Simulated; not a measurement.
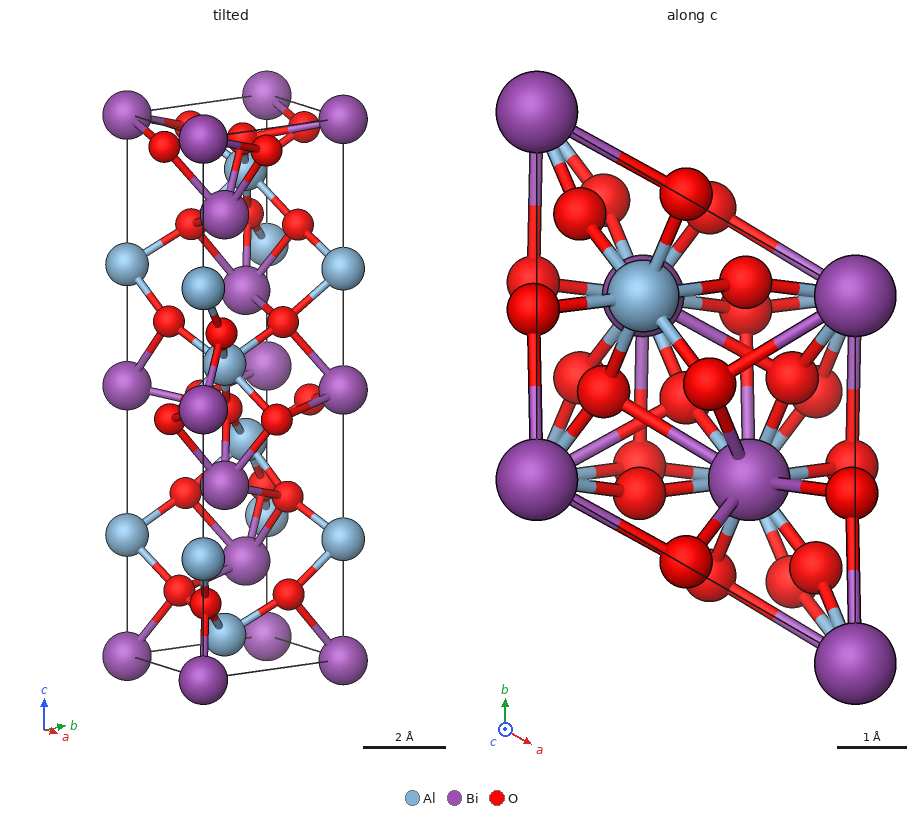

The crystal in a ball-and-stick representation, seen slightly off an axis and along the c axis. The lines enclose the conventional unit cell; boundary atoms appear with their images.

AlBiO3, space group R3c (No. 161), a = 5.372 Å, b = 5.372 Å, c = 13.357 Å, α = 90.00°, β = 90.00°, γ = 120.00°. It goes back to a structure listed in the Materials Project. Earlier steps of the study may have refined or changed the cell and positions. It was run through an electronic-structure code as a DFT input.

This one geometry was computed with an electronic-structure code (DFT, plane waves, PAW) at five levels of theory: PBE, PBE with spin-orbit coupling, r2SCAN, PBE0 and HSE06. It was relaxed beforehand with r2SCAN.

**Which level gives the highest pressure at this volume, and what does that say about its equilibrium volume?**

Highest: PBE (5.8 GPa) and PBE with spin-orbit coupling (6.1 GPa), which points to the largest equilibrium volume. Lowest, with the smallest volume: PBE0 (-1.6 GPa) and HSE06 (-1.6 GPa). Levels within 0.5 GPa of each other can't be told apart.

**How does the band gap change with the level of theory?**

PBE with spin-orbit coupling: a gap of 2.61 eV, indirect; PBE: a gap of 2.99 eV, indirect; r2SCAN: a gap of 3.45 eV, indirect; HSE06: a gap of 4.14 eV, direct; PBE0: a gap of 4.83 eV, direct.

**Collect the results in a table.**

| level | cutoff (eV) | k-mesh of the run's cell | gap (eV) | pressure (GPa) |
| --- | --- | --- | --- | --- |
| PBE | 420 | 6×6×6 | 2.99 | 5.8 |
| PBE with spin-orbit coupling | 420 | 6×6×6 | 2.61 | 6.1 |
| r2SCAN | 500 | 6×6×6 | 3.45 | 0.0 |
| PBE0 | 420 | 4×4×4 | 4.83 | -1.6 |
| HSE06 | 420 | 4×4×4 | 4.14 | -1.6 |

Gaps are taken on the k-mesh, the band path or extra points of each run.

Time and hardware: 5 timed runs behind this (inputs of 10 atoms) took 17 s to 6.3 min of wall time each (median 60 s), on 4 threads of Intel Xeon at 2.5 GHz (Skylake/Cascade Lake). For example: PBE band structure, 17 s; r2SCAN single point, 25 s; PBE0 single point, 5.4 min; HSE06 single point, 6.3 min. Launch command: `dft run input.yaml --threads 4 --pin off --max-ram 6451MiB --backend cpu --events-out ev --progress --plain --runs-dir out`. This isn't a like-for-like benchmark. The hosts were shared with other jobs. The program was a development build.
